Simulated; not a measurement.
# TaF3 (Pm-3m): reference runs

Reference runs on TaF3: the cell as given and a disturbed copy.

All numbers are computed with an electronic-structure code; they aren't measurements. Logs are shortened: lines on timing, memory, paths and dates and some standing lists are left out, and cuts for length are marked.

### 1 The crystal as given

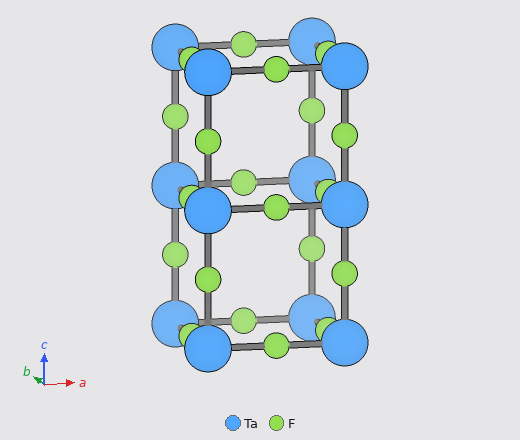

The structure, seen slightly off an axis (tantalum blue, fluorine green).

### 2 Single point, PBE

Contents of input.yaml:

```yaml
crystal:
  lattice:
    - [3.9012, 0.0, 0.0]
    - [0.0, 3.9012, 0.0]
    - [0.0, 0.0, 3.9012]
  atoms:
    - { symbol: Ta, position: [0.0, 0.0, 0.0] }
    - { symbol: F, position: [0.0, 0.0, 0.5] }
    - { symbol: F, position: [0.0, 0.5, 0.0] }
    - { symbol: F, position: [0.5, 0.0, 0.0] }
hamiltonian:
  xc: pbe
  pseudopotentials: { kind: paw }
kpoints:
  mp_grid: { grid: [7, 7, 7] }
scf:
  occupations: { method: fermi_dirac, width: 0.05 }
output:
  forces: true
  stress: true
  eigenvalues: true
```

Potentials or basis: built-in PAW.

Command:

```
$ dft run input.yaml --threads 2 --pin off --max-ram 5120MiB --backend cpu --events-out ev --progress --plain --runs-dir out
```

Log:

```text
Warning: RAYON_NUM_THREADS=2 ignored (pool sized by the plan → 2); use --threads N
Engine: dft, aarch64-unknown-linux-gnu
Pseudopotentials: kind: paw
Pseudopotential: Ta, paw, valence charge 13, recommended cutoff 420 eV (normal), Ta.paw
Pseudopotential: F, paw, valence charge 7, recommended cutoff 420 eV (normal), F.paw
Functional definition: PBE
  parameter kappa = 0.804
  parameter beta = 0.06672455060314922
  exchange = pbe_x(kappa = kappa, mu = beta*pi^2/3)
  correlation = pbe_c(beta = beta)
Crystal: 4 atoms, lattice volume = 59.374 Å³
Basis set: ecut = 420 eV, 1189 PW (Γ), exchange–correlation on 54×54×54 points (8 copies of the dense FFT grid, shifted against one another)
Bands: 21, of which v1, the nominal top of the filled ones, is band 17 counted from 1 (16 counted from 0)
Symmetry: 48 space group operations
Space group: Pm-3m (ITA 221), of the structure as read, at distance tolerance 3.9e-5 Å
k-points: 20 of 343
Non-local potential: Ta, projectors of the file, l = 0: 3, l = 1: 2, l = 2: 2, l = 3: 1
Non-local potential: F, projectors of the file, l = 0: 2, l = 1: 2, l = 2: 1
PAW form: soft (Blöchl's): semilocal exchange-correlation on the pseudo side does not see the compensation charge
PAW one-centre angular grid: Ta, 590 points (default); XC on 64 Gauss nodes
PAW one-centre angular grid: F, 110 points (default); XC on 64 Gauss nodes
Initial density: superposition of atomic densities (neutral atoms: chi_scale 0, normalization atom), corrected by the library's trained network
Initial wavefunctions: pseudopotential atomic-orbital guess
Functional: x = pbe(κ = 0.804, μ = 0.2195149727645171), c = pbe(β = 0.06672455060314922)
SCF iter   1: F=—  HF=-12357.793359 eV  |F-HF|=—  |Δ(HF+E_count)|=         —  Δρ=2.77e-3  dr2=4.88e-3  ethr=1.77e-3  ⟨swp⟩=6.0  Hψ=2026  notcnv=0
preconditioner: auto → LDOS  [metal: Δε(μ)=0.029 eV  Ē_g=11.186 eV  σ=0.050 eV  W_gap=0.14  n_scr=18 (ndim 8)  ℏωp=21.6 eV  f_vac=0.260  D(μ)=4.33/eV (n_scr^D=56)  β→1.0]
SCF iter   2: F=—  HF=-12357.793708 eV  |F-HF|=—  |Δ(HF+E_count)|=   3.50e-4  Δρ=1.26e-3  dr2=1.28e-3  ethr=1.43e-5  ⟨swp⟩=2.0  Hψ=670  notcnv=0  defer=1
SCF iter   3: F=—  HF=-12357.793521 eV  |F-HF|=—  |Δ(HF+E_count)|=   1.87e-4  Δρ=9.59e-4  dr2=4.16e-4  ethr=3.75e-6  ⟨swp⟩=2.6  Hψ=744  notcnv=0  defer=1
SCF iter   4: F=—  HF=-12357.793430 eV  |F-HF|=—  |Δ(HF+E_count)|=   9.15e-5  Δρ=1.95e-4  dr2=1.56e-5  ethr=1.22e-6  ⟨swp⟩=2.1  Hψ=632  notcnv=0  defer=1
SCF iter   5: F=—  HF=-12357.791708 eV  |F-HF|=—  |Δ(HF+E_count)|=   1.72e-3  Δρ=5.64e-5  dr2=7.12e-7  ethr=4.59e-8  ⟨swp⟩=2.0  Hψ=779  notcnv=0  defer=1
SCF iter   6: F=-12357.791709 eV  HF=-12357.791709 eV  |F-HF|=7.31e-9  |Δ(HF+E_count)|=   4.25e-7  Δρ=7.68e-6  dr2=2.33e-8  ethr=2.94e-10  ⟨swp⟩=6.8  Hψ=1988  notcnv=0
SCF 1 converged in 6 iterations: F = -12357.791709 eV  dr2 = 2.33e-8
SCF converged after 6 iterations
Free energy (F): -12357.791709 eV
Harris-Foulkes:  -12357.791709 eV  (|F-HF|=7.31e-9)
Internal energy: -12357.758680 eV  (E = F + TS)
E sigma→0 (E₀):  -12357.775194 eV
Entropy (-TS):   -0.033029 eV (-8.257 meV/atom)
Fermi energy:    10.258219 eV
--- Per-component energies (eV) ---
  E_band       = -370.538624
  E_kinetic    = 998.525946
  E_local      = -3353.154607  (includes V_loc(G=0)·N_el)
  E_nonlocal   = 237.632836
  E_hartree    = 1285.999132
  E_xc         = -458.091787
  E_vxc        = -511.160470  (∫ρ·V_xc dr)
  E_paw        = -9001.253010  (= ΣΔE_a)
  E_vpaw       = -314.389860  (= ΣTr[D̂ρ^β])
  E_aug_tail   = 0.005990  (compensation charges beyond the density's cutoff)
  E_ewald      = -2067.423180
  E_smearing   = -0.033029  (= −TS)
  E_closure    = 0.000000  (closes the sum)
  Σ components = -12357.791709   (vs F -12357.791709, Δ=0.00e0)
--- Forces (eV/Å), atoms counted from 1 ---
  atom   1  Ta    -0.00000000     0.00000000     0.00000000
  atom   2  F      0.00000000     0.00000000     0.00000000
  atom   3  F      0.00000000     0.00000000     0.00000000
  atom   4  F      0.00000000    -0.00000000     0.00000000
  max |Σ_I F_I| component: 3.23e-29 eV/Å
--- Stress (GPa, compression-positive) ---
       25.708244       0.000000       0.000000
        0.000000      25.708244       0.000000
        0.000000       0.000000      25.708244
  P = ⅓ Tr σ = 25.7082 GPa (257.082 kbar)
--- Band table (eV; the first three rows and the last of 20) ---
  k-point 0: bands = ["-59.8726", "-26.7470", "-26.7470", "-26.7470", "-18.8512", "-18.5517", "-18.5517", "0.0680", "0.0680", "0.0680", "0.9805", "0.9805", "0.9805", "1.0329", "1.0329", "1.0329", "9.0255", "9.0255", "9.0255", "9.7543", "12.8994"]
  k-point 1: bands = ["-59.8723", "-26.8240", "-26.7458", "-26.7458", "-18.7942", "-18.5504", "-18.3799", "-0.3068", "0.0757", "0.0757", "0.7281", "0.8639", "0.8639", "0.9552", "1.0196", "1.0196", "9.0417", "9.3244", "9.3244", "10.0617", "12.9242"]
  k-point 2: bands = ["-59.8717", "-26.9878", "-26.7432", "-26.7432", "-18.7558", "-18.5476", "-17.8923", "-1.4027", "0.1021", "0.1021", "0.4438", "0.5841", "0.5841", "0.8971", "1.0210", "1.0210", "9.0785", "9.9978", "9.9978", "10.8472", "12.9776"]
  k-point 19: bands = ["-59.8683", "-27.0980", "-27.0975", "-27.0975", "-17.4643", "-17.4478", "-17.4478", "-2.2839", "-2.2839", "-2.2348", "-1.0580", "-1.0385", "-1.0385", "1.5860", "1.5860", "1.6035", "11.8477", "11.8923", "11.8923", "14.0536", "16.5960"]
```

Wall time 1 s (2 threads of Arm Neoverse V1, shared host); peak memory 0.3 GiB.

Results:

- Free energy: -12357.7917 eV
- Pressure: 25.7 GPa
- Band gap on the k mesh: none (metal or under the smearing width)

Levels at points of the mesh, in eV from the Fermi level:
```csv
k point,band 15,band 16,band 17,band 18,band 19,band 20
"(0.00, 0.00, 0.00)",-9.23,-9.23,-1.23,-1.23,-1.23,-0.50
```

Caveat: so large a pressure means that the cell lies far from this level's equilibrium, or that cutoff or potentials fall short; the pressure holds a Pulay correction of +0.6 GPa for the finite cutoff. The run has no spin-orbit coupling, so splittings on Ta are missing.

### 3 Single point, PBE (atoms moved at random, drawn with an rms of 0.05 Å)

Contents of input.yaml:

```yaml
crystal:
  lattice:
    - [3.9012, 0.0, 0.0]
    - [0.0, 3.9012, 0.0]
    - [0.0, 0.0, 3.9012]
  atoms:
    - { symbol: Ta, position: [-0.0116, -0.007134, -0.001479] }
    - { symbol: F, position: [-0.001847, -0.010836, 0.506365] }
    - { symbol: F, position: [-0.003934, 0.506745, 0.009098] }
    - { symbol: F, position: [0.491415, -0.015171, 0.00771] }
hamiltonian:
  xc: pbe
  pseudopotentials: { kind: paw }
kpoints:
  mp_grid: { grid: [7, 7, 7] }
scf:
  occupations: { method: fermi_dirac, width: 0.05 }
output:
  forces: true
  stress: true
  eigenvalues: true
```

Potentials or basis: built-in PAW.

Command:

```
$ dft run input.yaml --threads 2 --pin off --max-ram 5120MiB --backend cpu --events-out ev --progress --plain --runs-dir out
```

Log:

```text
Warning: RAYON_NUM_THREADS=2 ignored (pool sized by the plan → 2); use --threads N
Engine: dft, aarch64-unknown-linux-gnu
Pseudopotentials: kind: paw
Pseudopotential: Ta, paw, valence charge 13, recommended cutoff 420 eV (normal), Ta.paw
Pseudopotential: F, paw, valence charge 7, recommended cutoff 420 eV (normal), F.paw
Functional definition: PBE
  parameter kappa = 0.804
  parameter beta = 0.06672455060314922
  exchange = pbe_x(kappa = kappa, mu = beta*pi^2/3)
  correlation = pbe_c(beta = beta)
Crystal: 4 atoms, lattice volume = 59.374 Å³
Basis set: ecut = 420 eV, 1189 PW (Γ), exchange–correlation on 54×54×54 points (8 copies of the dense FFT grid, shifted against one another)
Bands: 21, of which v1, the nominal top of the filled ones, is band 17 counted from 1 (16 counted from 0)
Symmetry: 1 space group operations
Space group: P1 (ITA 1), of the structure as read, at distance tolerance 3.9e-5 Å
k-points: 172 of 343 (time reversal used)
Non-local potential: Ta, projectors of the file, l = 0: 3, l = 1: 2, l = 2: 2, l = 3: 1
Non-local potential: F, projectors of the file, l = 0: 2, l = 1: 2, l = 2: 1
PAW form: soft (Blöchl's): semilocal exchange-correlation on the pseudo side does not see the compensation charge
PAW one-centre angular grid: Ta, 590 points (default); XC on 64 Gauss nodes
PAW one-centre angular grid: F, 110 points (default); XC on 64 Gauss nodes
Initial density: superposition of atomic densities (neutral atoms: chi_scale 0, normalization atom), corrected by the library's trained network
Initial wavefunctions: pseudopotential atomic-orbital guess
Functional: x = pbe(κ = 0.804, μ = 0.2195149727645171), c = pbe(β = 0.06672455060314922)
SCF iter   1: F=—  HF=-12357.711259 eV  |F-HF|=—  |Δ(HF+E_count)|=         —  Δρ=2.89e-3  dr2=5.00e-3  ethr=1.77e-3  ⟨swp⟩=6.0  Hψ=17488  notcnv=0
[... 15 lines left out ...]
Fermi energy:    10.259873 eV
--- Per-component energies (eV) ---
  E_band       = -370.715276
  E_kinetic    = 998.677320
  E_local      = -3355.773035  (includes V_loc(G=0)·N_el)
  E_nonlocal   = 237.707099
  E_hartree    = 1287.141551
  E_xc         = -458.102276
  E_vxc        = -511.173275  (∫ρ·V_xc dr)
  E_paw        = -9001.300608  (= ΣΔE_a)
  E_vpaw       = -314.444485  (= ΣTr[D̂ρ^β])
  E_aug_tail   = 0.006111  (compensation charges beyond the density's cutoff)
  E_ewald      = -2066.033591
  E_smearing   = -0.032918  (= −TS)
  E_closure    = 0.000000  (closes the sum)
  Σ components = -12357.710348   (vs F -12357.710348, Δ=0.00e0)
--- Forces (eV/Å), atoms counted from 1 ---
  atom   1  Ta     0.58891896     1.78788745     1.27374526
  atom   2  F     -0.10835937     0.06584838    -1.06487370
  atom   3  F     -0.08668042    -1.96293164    -0.10891845
  atom   4  F     -0.39392959     0.10927606    -0.09990947
  max |Σ_I F_I| component: 8.02e-5 eV/Å
--- Stress (GPa, compression-positive) ---
       25.788068      -0.061115      -0.202664
       -0.061115      26.825973      -0.140215
       -0.202665      -0.140215      26.085693
  P = ⅓ Tr σ = 26.2332 GPa (262.332 kbar)
--- Band table (eV; the first three rows and the last of 172) ---
  k-point 0: bands = ["-59.8775", "-26.7820", "-26.7620", "-26.7473", "-18.8474", "-18.5493", "-18.5420", "0.0477", "0.0561", "0.0654", "0.9576", "0.9660", "0.9744", "1.0136", "1.0206", "1.0277", "9.0414", "9.0501", "9.0647", "9.7413", "12.9055"]
  k-point 1: bands = ["-59.8772", "-26.8397", "-26.7789", "-26.7471", "-18.7880", "-18.5436", "-18.3781", "-0.3250", "0.0599", "0.0707", "0.6990", "0.8452", "0.8527", "0.9591", "1.0112", "1.0173", "9.0657", "9.3422", "9.3470", "10.0513", "12.9313"]
  k-point 2: bands = ["-59.8765", "-27.0021", "-26.7766", "-26.7446", "-18.7479", "-18.5408", "-17.8945", "-1.4115", "0.0755", "0.0841", "0.4057", "0.5766", "0.6013", "0.9018", "1.0121", "1.0195", "9.1033", "9.9985", "10.0091", "10.8443", "12.9853"]
  k-point 171: bands = ["-59.8755", "-27.1084", "-26.8512", "-26.8297", "-18.4984", "-18.3336", "-17.4566", "-2.2797", "-0.4130", "-0.2983", "-0.1779", "-0.0859", "0.4526", "0.9004", "0.9889", "1.1537", "9.7022", "10.7484", "10.8014", "12.4750", "13.7562"]
```

Run time: 12 s. Hardware: 2 threads of Arm Neoverse V1, shared host; peak memory 0.47 GiB.

Results:

* Free energy: -12357.7103 eV
* Pressure: 26.2 GPa
* Largest force: 2.273 eV/Å
* Band gap on the k mesh: none (metal or under the smearing width)

Forces in eV/Å, atoms in the order of the input:
```
Ta   0.589  1.788  1.274
F   -0.108  0.066 -1.065
F   -0.087 -1.963 -0.109
F   -0.394  0.109 -0.100
```

Stress tensor (GPa, compression positive):
```
25.79 -0.06 -0.20
-0.06 26.83 -0.14
-0.20 -0.14 26.09
```

Caveat: the pressure holds a Pulay correction of +0.6 GPa for the finite cutoff.
